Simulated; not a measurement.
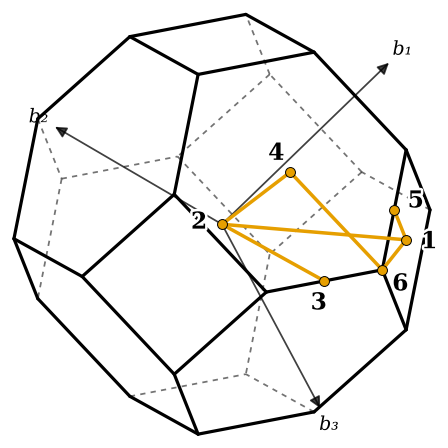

Crystal: InTe, a calculation's input that goes back to an entry of the Crystallography Open Database (an earlier step may have relaxed or displaced it). The first Brillouin zone of a face-centred cubic lattice (cF; extended symbol cF2) is drawn with its special points numbered. The drawing is computed from the coordinates (standard cell, symmetry found to 0.002 Å).

a = 5.770 Å, b = 5.770 Å, c = 5.770 Å, α = 90.00°, β = 90.00°, γ = 90.00°.

Labels and path follow the convention of Hinuma et al. (2017), as computed by seekpath; the arrows show the directions of the reciprocal primitive vectors b₁, b₂, b₃, in which coordinates are given.

Give the label and coordinates of each numbered point.

| no. | label | coordinates |
| --- | --- | --- |
| 1 | X | (1/2, 0, 1/2) |
| 2 | Γ | (0, 0, 0) |
| 3 | K | (3/8, 3/8, 3/4) |
| 4 | L | (1/2, 1/2, 1/2) |
| 5 | U | (5/8, 1/4, 5/8) |
| 6 | W | (1/2, 1/4, 3/4) |

Cost: the PBE single point behind this (16 atoms in its input) needed 5.8 s of wall time on 4 threads of Arm Neoverse V2. The host was shared with other jobs. The program was a development build.
